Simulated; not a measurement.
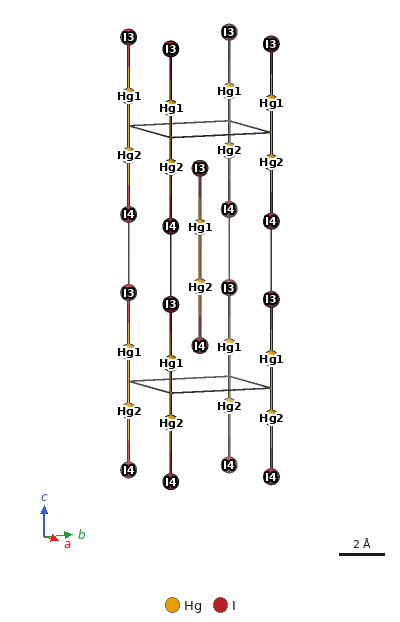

*The structure as given in the input (ball-and-stick view of the cell 2 times as large as that of the calculation, set on its symmetry axes, seen slightly off an axis; atoms are numbered from 1 in the order of the input).*

Near neighbours in the crystal (not all of them lie inside the picture): Hg has 1 Hg at 2.69 Å and 1 I at 2.68 Å; I has 1 Hg at 2.68 Å.

# Single-point calculation of HgI

System: HgI (I4/mmm, 4 atoms in the cell).
Method: DFT PBE+D3(BJ), scalar-relativistic, plane waves, PAW, no spin polarisation.

The structure derives from an entry of the Crystallography Open Database. Figures and captions count atoms from 1; the log counts them from 0 in places.

Input:
```yaml
crystal:
  lattice:
    - [-2.46, 2.46, 5.805]
    - [2.46, -2.46, 5.805]
    - [2.46, 2.46, -5.805]
  atoms:
    - { symbol: Hg, position: [0.116, 0.116, 0.0] }
    - { symbol: Hg, position: [0.884, 0.884, 0.0] }
    - { symbol: I, position: [0.347, 0.347, 0.0] }
    - { symbol: I, position: [0.653, 0.653, 0.0] }
basis:
  ecutwfc: 420
kpoints:
  mp_grid: { grid: [10, 10, 10] }
hamiltonian:
  xc: pbe
  dispersion: d3bj
scf:
  occupations: { method: gaussian, width: 0.05 }
output:
  forces: true
  stress: true
  eigenvalues: true
```

Run on 1 thread of an x86-64 CPU, shared host.

Log:
```
Engine: dft, x86_64-unknown-linux-gnu
Pseudopotentials: kind: paw
Pseudopotential: Hg, paw, valence charge 20, recommended cutoff 420 eV (normal), Hg.paw
Pseudopotential: I, paw, valence charge 17, recommended cutoff 420 eV (normal), I.paw
Functional definition: PBE
  parameter kappa = 0.804
  parameter beta = 0.06672455060314922
  exchange = pbe_x(kappa = kappa, mu = beta*pi^2/3)
  correlation = pbe_c(beta = beta)
Crystal: 4 atoms, lattice volume = 140.518 Å³
Basis set: ecut = 420 eV, 2759 PW (Γ), exchange–correlation on 96×96×96 points (8 copies of the dense FFT grid, shifted against one another)
Bands: 45, of which v1, the nominal top of the filled ones, is band 37 counted from 1 (36 counted from 0)
Symmetry: 16 space group operations
Space group: I4/mmm (ITA 139), of the structure as read, at distance tolerance 5.2e-5 Å
k-points: 102 of 1000
Non-local potential: Hg, projectors of the file, l = 0: 3, l = 1: 2, l = 2: 2, l = 3: 1
Non-local potential: I, projectors of the file, l = 0: 2, l = 1: 2, l = 2: 2, l = 3: 2
PAW form: soft (Blöchl's): semilocal exchange-correlation on the pseudo side does not see the compensation charge
PAW one-centre angular grid: Hg, 590 points (default); XC on 64 Gauss nodes
PAW one-centre angular grid: I, 590 points (default); XC on 64 Gauss nodes
Initial density: superposition of atomic densities (neutral atoms: chi_scale 0, normalization atom), corrected by the library's trained network
Initial wavefunctions: pseudopotential atomic-orbital guess
Functional: x = pbe(κ = 0.804, μ = 0.2195149727645171), c = pbe(β = 0.06672455060314922)
SCF iter   1: F=—  HF=-42654.964472 eV  |F-HF|=—  |Δ(HF+E_count)|=         —  Δρ=8.76e-4  dr2=1.45e-3  ethr=1.77e-3  ⟨swp⟩=8.4  Hψ=20439  notcnv=0  defer=49
preconditioner: auto → Resta (q_TF=auto, 2.452 Å⁻¹)  ε∞=4.2  [insulator: Δε(μ)=1.518 eV  Ē_g=10.742 eV  σ=0.050 eV  W_gap=1.00  n_scr=32 (ndim 8)  ℏωp=19.3 eV  f_vac=0.121  D(μ)=0.00/eV (n_scr^D=0)  ε∞_Penn≈4.2]
SCF iter   2: F=—  HF=-42654.966048 eV  |F-HF|=—  |Δ(HF+E_count)|=   1.58e-3  Δρ=4.76e-4  dr2=2.30e-4  ethr=1.95e-6  ⟨swp⟩=3.3  Hψ=9866  notcnv=0  defer=138
SCF iter   3: F=—  HF=-42654.966155 eV  |F-HF|=—  |Δ(HF+E_count)|=   1.07e-4  Δρ=2.63e-4  dr2=7.16e-5  ethr=3.11e-7  ⟨swp⟩=2.0  Hψ=5001  notcnv=0  defer=48
automatic band count: iteration 3 solves 44 bands in place of 45: the levels show a gap, and the empty bands left out lie too high to hold charge; the band table lists the bands solved (type scf.n_extra_bands for more)
SCF iter   4: F=—  HF=-42654.966112 eV  |F-HF|=—  |Δ(HF+E_count)|=   4.32e-5  Δρ=3.42e-5  dr2=1.48e-6  ethr=9.68e-8  ⟨swp⟩=2.0  Hψ=6328  notcnv=0  defer=48
SCF iter   5: F=—  HF=-42654.966113 eV  |F-HF|=—  |Δ(HF+E_count)|=   1.04e-6  Δρ=1.25e-5  dr2=3.17e-7  ethr=2.00e-9  ⟨swp⟩=2.2  Hψ=7304  notcnv=0  defer=48
SCF iter   6: F=-42654.966113 eV  HF=-42654.966113 eV  |F-HF|=2.17e-8  |Δ(HF+E_count)|=   2.39e-7  Δρ=3.99e-6  dr2=3.21e-8  ethr=1.35e-10  ⟨swp⟩=9.6  Hψ=18882  notcnv=0
SCF 1 converged in 6 iterations: F = -42654.966113 eV  dr2 = 3.21e-8
  greatest PAW one-centre occupation: 1.000 electrons in one spin orbital (limit 2), on the Hg atom at site 1 (counted from 0), in its partial waves of l = 0
SCF converged after 6 iterations
Free energy (F): -42654.966113 eV
Harris-Foulkes:  -42654.966113 eV  (|F-HF|=2.17e-8)
Internal energy: -42654.966113 eV  (E = F + TS)
E sigma→0 (E₀):  -42654.966113 eV
Fermi energy:    7.962258 eV
--- Per-component energies (eV) ---
  E_band       = -1737.650469
  E_kinetic    = 1585.914767
  E_local      = -10470.968226  (includes V_loc(G=0)·N_el)
  E_nonlocal   = -36.503270
  E_hartree    = 4840.536446
  E_xc         = -696.542674
  E_vxc        = -781.045432  (∫ρ·V_xc dr)
  E_paw        = -29521.372298  (= ΣΔE_a)
  E_vpaw       = -1716.114693  (= ΣTr[D̂ρ^β])
  E_aug_tail   = 0.001851  (compensation charges beyond the density's cutoff)
  E_ewald      = -8354.705275
  E_disp       = -1.327432  (pairwise vdW)
  E_smearing   = -0.000000  (= −TS)
  E_closure    = -0.000000  (closes the sum)
  Σ components = -42654.966113   (vs F -42654.966113, Δ=0.00e0)
--- Forces (eV/Å), atoms counted from 1 ---
  atom   1  Hg     0.00000000     0.00000000    -0.95705936
  atom   2  Hg     0.00000000    -0.00000000     0.95705936
  atom   3  I      0.00000000    -0.00000000     0.57646589
  atom   4  I     -0.00000000     0.00000000    -0.57646589
  max |Σ_I F_I| component: 2.22e-16 eV/Å
--- Stress (GPa, compression-positive) ---
        0.160526       0.000000      -0.000000
        0.000000       0.160526       0.000000
       -0.000000       0.000000       2.405513
  P = ⅓ Tr σ = 0.9089 GPa (9.089 kbar)
--- Band table (eV; the first three rows and the last of 102) ---
  k-point 0: bands = ["-106.5089", "-106.5052", "-55.0962", "-55.0065", "-54.9218", "-54.9218", "-54.9142", "-54.9142", "-36.9950", "-36.9914", "-36.9446", "-36.9446", "-36.9443", "-36.9443", "-36.8152", "-36.8146", "-36.8145", "-36.8144", "-5.1430", "-4.2839", "0.2070", "1.1562", "1.1562", "1.6489", "1.6635", "1.7784", "1.8074", "1.8074", "1.8307", "2.1636", "3.9354", "4.2636", "4.4986", "5.6362", "5.6362", "6.2162", "6.2162", "10.3756", "12.1727", "12.1727", "13.0399", "13.9912", "14.0381", "15.6237"]
  k-point 1: bands = ["-106.5089", "-106.5052", "-55.0962", "-55.0065", "-54.9218", "-54.9218", "-54.9142", "-54.9142", "-36.9950", "-36.9914", "-36.9447", "-36.9446", "-36.9443", "-36.9442", "-36.8152", "-36.8146", "-36.8145", "-36.8144", "-5.1076", "-4.2982", "0.2110", "1.1391", "1.1548", "1.6325", "1.6694", "1.7628", "1.7637", "1.8221", "1.8720", "2.1386", "3.7512", "4.1180", "4.4933", "5.5588", "6.0258", "6.1700", "6.5668", "10.3815", "11.4234", "11.9539", "13.2202", "14.1181", "14.5687", "14.6808"]
  k-point 2: bands = ["-106.5089", "-106.5052", "-55.0962", "-55.0065", "-54.9218", "-54.9218", "-54.9142", "-54.9142", "-36.9950", "-36.9914", "-36.9448", "-36.9446", "-36.9443", "-36.9441", "-36.8151", "-36.8147", "-36.8145", "-36.8144", "-5.0156", "-4.3394", "0.2198", "1.0961", "1.1513", "1.6059", "1.6862", "1.7280", "1.7419", "1.8418", "1.9150", "2.0933", "3.4260", "3.9911", "4.6475", "5.3641", "6.0396", "6.6968", "6.7646", "10.4328", "10.9482", "11.6920", "13.2291", "13.7139", "13.7322", "15.7235"]
  k-point 101: bands = ["-106.5089", "-106.5052", "-55.0962", "-55.0066", "-54.9218", "-54.9218", "-54.9142", "-54.9142", "-36.9952", "-36.9912", "-36.9451", "-36.9451", "-36.9438", "-36.9438", "-36.8152", "-36.8147", "-36.8146", "-36.8143", "-4.8291", "-4.6226", "0.2032", "1.0691", "1.0691", "1.6241", "1.6888", "1.6954", "1.7896", "1.8185", "1.9838", "1.9838", "3.1514", "4.9290", "5.0957", "5.0957", "6.4017", "6.6539", "6.6539", "9.6854", "11.7876", "12.5282", "13.8024", "13.8024", "14.4248", "14.4248"]
```

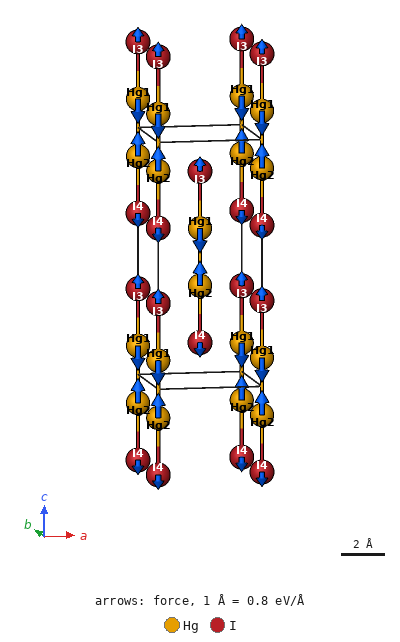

*Forces on the atoms as blue arrows (ball-and-stick view of the cell 2 times as large as that of the calculation, set on its symmetry axes, seen slightly off an axis; atoms are numbered from 1 in the order of the input).*

The largest act on Hg1, Hg2 (0.96 eV/Å); I3, I4 (0.58 eV/Å). The geometry is not a stationary point of this energy.

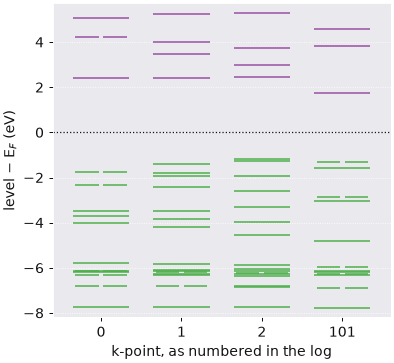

*Kohn–Sham levels near the Fermi level (dotted) at the few k-points that the log prints; levels within 0.02 eV of each other stand side by side.*

Among these points the highest filled and lowest empty levels are 2.92 eV apart; the gap on the full mesh, 1.52 eV, has an edge at a point that isn't printed.

Summary:

```csv
quantity,value
outcome,converged
space group (tolerance 0.01 Å),I4/mmm (139)
electrons treated,74
free energy,−42654.9661 eV
Fermi energy,7.962 eV
gap on the k-point mesh,1.52 eV
pressure,0.91 GPa
largest force (length of the vector),0.957 eV/Å
wall time,14 s
peak memory,0.78 GiB
```

Remarks:

Spin–orbit coupling is left out, which matters for Hg.
